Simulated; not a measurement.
ZrSi₂: geometry relaxation (part 2 of 2)

The same run, continued: ZrSi₂ (Cmcm, 6 atoms in the cell); DFT PBE, scalar-relativistic, plane waves, PAW, no spin polarisation; cutoff 420 eV, 10×10×10 k-mesh, Gaussian smearing of 0.1 eV. The structure derives from an entry of the Crystallography Open Database.

Geometry of the input (Å; fractional positions):
```
1.8530  -7.3675  0.0000
1.8530  7.3675  0.0000
0.0000  0.0000  3.6720
Zr 0.8946  0.1054  0.7500
Zr 0.1054  0.8946  0.2500
Si 0.5522  0.4478  0.7500
Si 0.4478  0.5522  0.2500
Si 0.2496  0.7504  0.7500
Si 0.7504  0.2496  0.2500
```

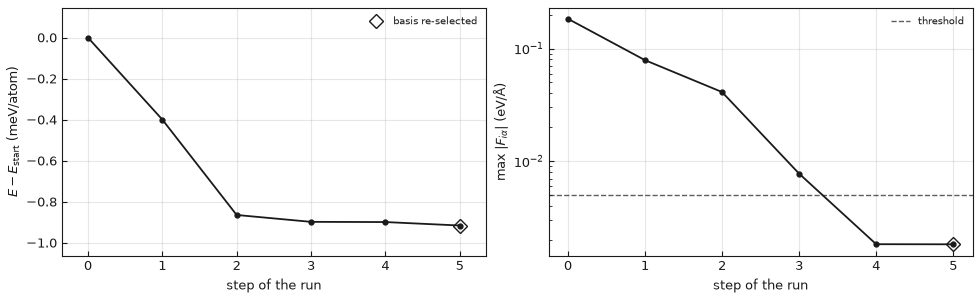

**Figure 1.** Progress of the relaxation, step by step (the first geometry is step 0 here and step 1 in the log). The energy falls by 0.9 meV per atom in 4 geometry steps. Largest force component: 0.18 eV/Å at the start, 0.0018 eV/Å at the end. Pressure: 0.79 GPa at the start and 0.00 GPa at the end. The largest moves relative to the cell, 0.013 Å, are those of Si3 and Si4. Largest moves by element: Si 0.013 Å, Zr 0.001 Å. The volume changes by +0.5 %, with a 3.706 → 3.705 Å (0.0 %), b 14.735 → 14.788 Å (+0.4 %), c 3.672 → 3.679 Å (+0.2 %). Among the contacts that change: Si3–Si4 2.395 → 2.419 Å, Zr1–Si6 2.808 → 2.825 Å, Zr1–Si3 2.971 → 2.987 Å. The space group stays Cmcm (No. 63). A last SCF at the same geometry on a re-selected plane-wave basis shifts the energy by next to nothing (0.0 meV per atom). (Atoms are counted from 1 in the order of the input.)

```
basis re-selected at this cell: Δ(F+E_penalty+E_count) = -1.010e-4 eV, ΔP = +0.001 GPa vs the last step (what re-selecting the basis moved, of the pressure what is left beyond the Pulay correction that the steps carried, after the strain that the cell walked since its last selection, with what the two solves' SCF thresholds leave and, on support functions, any second-order correction that the steps lacked; it is no measure of the basis error at this ecutwfc). This SCF's stress stands 3.34e-2 GPa from its target on what of the cell is left free (relax.cell.stress_tol is 5.00e-2 GPa) and its largest allowed force component is 1.83e-3 eV/Å (relax.f_tol is 5.00e-3 eV/Å): within both
SCF converged after 4 iterations
Free energy (F): -10914.904650 eV
Harris-Foulkes:  -10914.904650 eV  (|F-HF|=0.00e0)
Internal energy: -10914.897805 eV  (E = F + TS)
E sigma→0 (E₀):  -10914.901228 eV
Entropy (-TS):   -0.006845 eV (-1.141 meV/atom)
Fermi energy:    12.610248 eV
--- Per-component energies (eV) ---
  E_band       = -126.765058
  E_kinetic    = 835.574334
  E_local      = -1530.537802  (includes V_loc(G=0)·N_el)
  E_nonlocal   = 261.309204
  E_hartree    = 526.720380
  E_xc         = -549.688696
  E_vxc        = -576.580727  (∫ρ·V_xc dr)
  E_paw        = -7958.552250  (= ΣΔE_a)
  E_vpaw       = -169.970899  (= ΣTr[D̂ρ^β])
  E_aug_tail   = 0.000074  (compensation charges beyond the density's cutoff)
  E_ewald      = -2499.723051
  E_smearing   = -0.006845  (= −TS)
  E_closure    = 0.000000  (closes the sum)
  Σ components = -10914.904650   (vs F -10914.904650, Δ=0.00e0)
--- Forces (eV/Å), atoms counted from 1 ---
  atom   1  Zr    -0.00000000     0.00080957    -0.00000000
  atom   2  Zr     0.00000000    -0.00080957     0.00000000
  atom   3  Si    -0.00000000    -0.00002070     0.00000000
  atom   4  Si     0.00000000     0.00002070    -0.00000000
  atom   5  Si     0.00000000     0.00183424    -0.00000000
  atom   6  Si    -0.00000000    -0.00183424     0.00000000
  max |Σ_I F_I| component: 2.17e-19 eV/Å
--- Stress (GPa, compression-positive) ---
       -0.033412      -0.000000       0.000000
       -0.000000       0.003970       0.000000
        0.000000       0.000000       0.015372
  P = ⅓ Tr σ = -0.0047 GPa (-0.047 kbar)
--- Band table (eV; the first three rows and the last of 186) ---
  k-point 0: bands = ["-36.1807", "-36.1687", "-14.4109", "-14.2714", "-14.2500", "-14.2498", "-14.2204", "-14.1833", "0.4788", "2.1603", "4.7635", "8.9937", "9.5795", "9.6792", "9.8353", "10.1630", "10.2141", "10.2422", "10.2974", "12.5206", "13.7183", "13.9988", "14.0104", "14.1933", "14.7081", "14.9173"]
  k-point 1: bands = ["-36.1795", "-36.1680", "-14.4059", "-14.2692", "-14.2601", "-14.2487", "-14.2283", "-14.2004", "0.5982", "2.2456", "4.8844", "8.2818", "8.7567", "9.7593", "9.9036", "10.2159", "10.2647", "10.3956", "10.8314", "12.9704", "13.1340", "13.5465", "13.7240", "14.4049", "15.0065", "15.2128"]
  k-point 2: bands = ["-36.1762", "-36.1665", "-14.3935", "-14.2968", "-14.2632", "-14.2458", "-14.2436", "-14.2395", "0.9505", "2.5008", "5.2031", "7.0723", "7.5530", "9.8911", "10.0852", "10.2079", "10.2873", "10.5606", "11.5374", "12.3706", "12.8874", "13.2844", "13.7526", "14.4106", "15.1223", "15.4395"]
  k-point 185: bands = ["-36.1651", "-36.1651", "-14.4083", "-14.4083", "-14.2788", "-14.2788", "-14.2429", "-14.2429", "3.5064", "3.5064", "3.8043", "3.8043", "8.8264", "8.8264", "9.6649", "9.6649", "10.4201", "10.4201", "11.7136", "11.7136", "12.6564", "12.6564", "14.8771", "14.8771", "15.5590", "15.5590"]
--- Relaxed structure (5 steps of the walk, 5 accepted, 1 SCFs on fresh bases) ---
  F+E_penalty+E_count = -10914.90464996 eV   max|allowed force component| = 1.834e-3 eV/Å   (the final SCF, on the basis selected at the relaxed cell)
  cell:  # Å, volume = 100.7924 Å³
    - [1.8525903342062138, -7.394013119260825, -2.2594369210773593e-18]
    - [1.8525903342062138, 7.394013119260825, 2.259436921077361e-18]
    - [1.3700705261185944e-33, 1.1261150151606464e-18, 3.6790720092619824]
  atoms:
    - { symbol: Zr, position: [0.894666538453414, 0.10533346154658574, 0.7499999999999999] }
    - { symbol: Zr, position: [0.10533346154658574, 0.894666538453414, 0.24999999999999997] }
    - { symbol: Si, position: [0.5530999460868895, 0.4469000539131105, 0.7499999999999999] }
    - { symbol: Si, position: [0.4469000539131105, 0.5530999460868895, 0.24999999999999997] }
    - { symbol: Si, position: [0.25031230556111117, 0.7496876944388886, 0.7499999999999999] }
    - { symbol: Si, position: [0.7496876944388886, 0.25031230556111117, 0.24999999999999997] }
```

**Trajectory as extended XYZ (Å, eV, eV/Å), 6 frames, from step=1 to step=6**
```
6
Lattice="1.8530 -7.3675 0.0000 1.8530 7.3675 0.0000 0.0000 0.0000 3.6720" Properties=species:S:1:pos:R:3:forces:R:3 step=1 energy=-10914.89916 pressure_GPa=0.79
Zr    1.8530   -5.8144    2.7540    0.0000  -0.0463   0.0000
Zr    1.8530    5.8144    0.9180    0.0000   0.0463   0.0000
Si    1.8530   -0.7692    2.7540    0.0000  -0.1837   0.0000
Si    1.8530    0.7692    0.9180    0.0000   0.1837   0.0000
Si    1.8530    3.6896    2.7540    0.0000  -0.0920   0.0000
Si    1.8530   -3.6896    0.9180    0.0000   0.0920   0.0000
6
Lattice="1.8493 -7.4387 0.0000 1.8493 7.4387 0.0000 0.0000 0.0000 3.6813" Properties=species:S:1:pos:R:3:forces:R:3 step=2 energy=-10914.90155 pressure_GPa=-0.48
Zr    1.8493   -5.8722    2.7610    0.0000   0.0717   0.0000
Zr    1.8493    5.8722    0.9203    0.0000  -0.0717   0.0000
Si    1.8493   -0.7774    2.7610    0.0000  -0.0789   0.0000
Si    1.8493    0.7774    0.9203    0.0000   0.0789   0.0000
Si    1.8493    3.7110    2.7610    0.0000   0.0381   0.0000
Si    1.8493   -3.7110    0.9203    0.0000  -0.0381   0.0000
6
Lattice="1.8523 -7.4005 0.0000 1.8523 7.4005 0.0000 0.0000 0.0000 3.6789" Properties=species:S:1:pos:R:3:forces:R:3 step=3 energy=-10914.90434 pressure_GPa=-0.04
Zr    1.8523   -5.8406    2.7592    0.0000  -0.0028   0.0000
Zr    1.8523    5.8406    0.9197    0.0000   0.0028   0.0000
Si    1.8523   -0.7814    2.7592    0.0000  -0.0411   0.0000
Si    1.8523    0.7814    0.9197    0.0000   0.0411   0.0000
Si    1.8523    3.6951    2.7592    0.0000   0.0068   0.0000
Si    1.8523   -3.6951    0.9197    0.0000  -0.0068   0.0000
6
Lattice="1.8517 -7.3942 0.0000 1.8517 7.3942 0.0000 0.0000 0.0000 3.6799" Properties=species:S:1:pos:R:3:forces:R:3 step=4 energy=-10914.90454 pressure_GPa=0.02
Zr    1.8517   -5.8369    2.7599    0.0000   0.0078   0.0000
Zr    1.8517    5.8369    0.9200    0.0000  -0.0078   0.0000
Si    1.8517   -0.7854    2.7599    0.0000   0.0043   0.0000
Si    1.8517    0.7854    0.9200    0.0000  -0.0043   0.0000
Si    1.8517    3.6935    2.7599    0.0000  -0.0042   0.0000
Si    1.8517   -3.6935    0.9200    0.0000   0.0042   0.0000
6
Lattice="1.8526 -7.3940 0.0000 1.8526 7.3940 0.0000 0.0000 0.0000 3.6791" Properties=species:S:1:pos:R:3:forces:R:3 step=5 energy=-10914.90455 pressure_GPa=-0.01
Zr    1.8526   -5.8363    2.7593    0.0000   0.0008   0.0000
Zr    1.8526    5.8363    0.9198    0.0000  -0.0008   0.0000
Si    1.8526   -0.7852    2.7593    0.0000   0.0000   0.0000
Si    1.8526    0.7852    0.9198    0.0000   0.0000   0.0000
Si    1.8526    3.6924    2.7593    0.0000   0.0018   0.0000
Si    1.8526   -3.6924    0.9198    0.0000  -0.0018   0.0000
6
Lattice="1.8526 -7.3940 0.0000 1.8526 7.3940 0.0000 0.0000 0.0000 3.6791" Properties=species:S:1:pos:R:3:forces:R:3 step=6 energy=-10914.90465 pressure_GPa=-0.00
Zr    1.8526   -5.8363    2.7593    0.0000   0.0008   0.0000
Zr    1.8526    5.8363    0.9198    0.0000  -0.0008   0.0000
Si    1.8526   -0.7852    2.7593    0.0000   0.0000   0.0000
Si    1.8526    0.7852    0.9198    0.0000   0.0000   0.0000
Si    1.8526    3.6924    2.7593    0.0000   0.0018   0.0000
Si    1.8526   -3.6924    0.9198    0.0000  -0.0018   0.0000
```

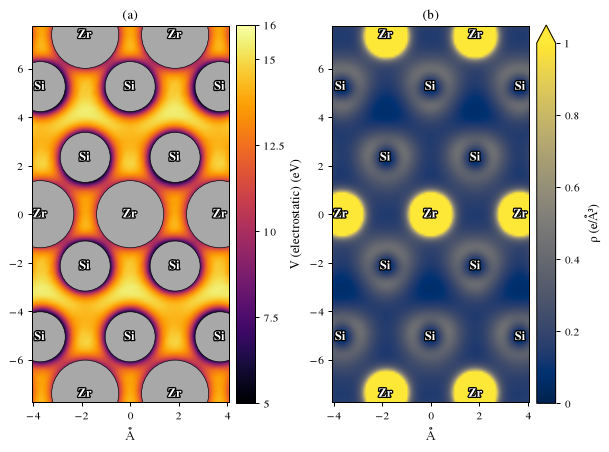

**Figure 2.** (a) electrostatic potential energy of an electron; (b) valence electron density on the (001) plane of the conventional cell. Grey discs, where drawn, cover atomic cores. The section cuts through Zr and Si sites. Zr–Si (2.83 Å): ρ is about 0.27 e/Å³ halfway. Zr–Si (2.99 Å): ρ is about 0.21 e/Å³ halfway. Away from the nuclei the density in this plane falls to 0.07 e/Å³ at its lowest. Outside the cores the potential energy rises away from the atoms and is highest about 1.9 Å from the nearest atoms; outside the discs it spans about 10 eV, and its zero is arbitrary. The plotted fields are those of the smooth pseudo-waves, so they aren't physical inside the PAW spheres.

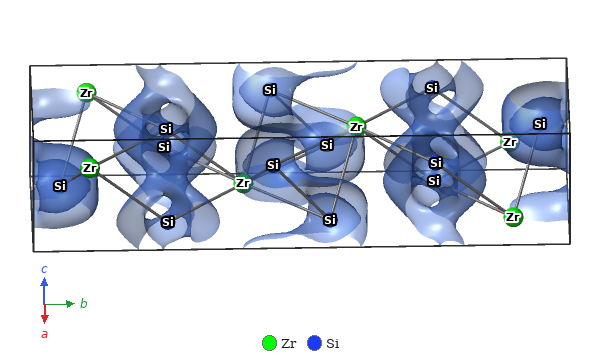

**Figure 3.** Isosurface of the electron localisation function at 0.65 (blue), seen at an oblique angle. Core shells and regions of very low density are left out. Sticks mark near contacts. The outline is the cell set on symmetry axes. Along the contacts the grid gives the following. Si–Si (2.42 Å): the ELF peaks at about 0.75 between the atoms (a covalent bond). Zr–Si (2.72 Å): the ELF is about 0.35 at the midpoint (no shared pair; the contact is polar).

**Results in brief**

| quantity | value |
| --- | --- |
| outcome | converged |
| space group (tolerance 0.01 Å) | Cmcm (63) |
| electrons treated | 40 |
| free energy | −10914.9046 eV |
| Fermi energy | 12.610 eV |
| gap on the k-point mesh | none (metallic) |
| pressure | 0.00 GPa |
| final volume | 100.79 Å³ |
| largest force (length of the vector) at the end | 0.002 eV/Å |
| final cell | a = 7.623 Å, b = 7.623 Å, c = 3.679 Å, α = 90.00°, β = 90.00°, γ = 151.87° |
| wall time | 3.2 min |
| peak memory | 0.65 GiB |

Hardware used: one thread of Arm Neoverse V1. The host was shared with other jobs. The program was a development build.
